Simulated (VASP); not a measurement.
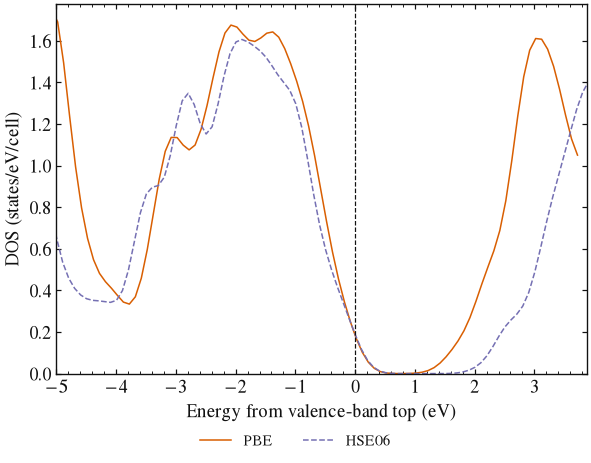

Total densities of states of zincblende AlAs, space group F-43m, 2 atoms in the primitive cell (cubic a = 5.677 Å), by two methods on the same cell. The DOS curves are built from the levels of the k mesh with Gaussians 0.55 eV wide, which also blur the band edges; ripples of that width can come from the mesh. Each is counted from its own valence-band top.

Q: What changes from one method to the other?

A: PBE gives a gap of 1.45 eV and HSE06 gives a gap of 2.12 eV.

Settings. PBE: VASP PAW PBE potentials, release 64 (Al, As), no spin polarisation, no spin-orbit coupling, 10×10×10 k mesh, 600 eV cutoff, Gaussian smearing of 0.02 eV (VASP 6.6.1). HSE06: VASP PAW PBE potentials, release 64 (Al, As), no spin polarisation, no spin-orbit coupling, 8×8×8 k mesh, 450 eV cutoff, Gaussian smearing of 0.02 eV (VASP).

Gaps are the smallest over all k points computed. Spin-orbit coupling is left out, which matters for As. The cell was derived from a database entry in an earlier step, so it needn't be the measured one. HSE06: the PAW data sets were made with another functional. LDA, GGA and most meta-GGA functionals understate gaps.

Wall times with 2 atoms in the input: PBE band structure, 53 s; HSE06 band structure, 39 min. They ran on 2 MPI ranks of Intel Xeon Platinum 8175M (Skylake/Cascade Lake). Launch command: `mpirun -np 2 vasp_std > vasp.out`. Each time covers all that its run computed. The hosts were shared, so the times are rough.
